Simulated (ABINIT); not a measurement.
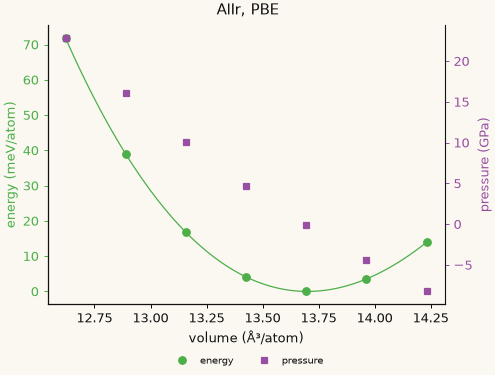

The plot gives the computed energy and pressure against volume for AlIr, space group Pm-3m (No. 221).

Structure:
```yaml
crystal:
  lattice:
    - [2.99455, 0.00000, 0.00000]
    - [0.00000, 2.99455, 0.00000]
    - [0.00000, 0.00000, 2.99455]
  atoms:
    - { symbol: Ir, position: [0.50000, 0.50000, 0.50000] }
    - { symbol: Al, position: [0.00000, 0.00000, 0.00000] }
```

Method: plane-wave DFT, no spin polarisation; energies at scaled volumes of the given cell, shape and fractions fixed, counted from the fit's minimum, third-order Birch-Murnaghan fit (ABINIT 10.8.3). Level: PBE.

- k mesh: 9×9×9
- occupations: Fermi–Dirac
- smearing width: 0.05 eV
- potentials: JTH PAW PBE v2.0
- wave cutoff: 435.4 eV
- program settings: ecut fine grid 870.764 eV

The numbers behind the figure:

```
volume (Å³/atom)  energy (meV/atom)  pressure (GPa)
           12.62              71.78           22.82
           12.89              38.92           16.12
           13.16              16.73           10.10
           13.43               4.11            4.74
           13.70              -0.01           -0.07
           13.96               3.57           -4.40
           14.23              13.99           -8.25
```

Keep in mind: pressures at fixed basis lie under the slope of the energies.

The PBE equation of state behind this (2 atoms in its input) took 45 s of wall time on one thread of Arm Neoverse V2. The command was `abinit run.abi > log 2>&1`. The host was shared, so the time is rough.
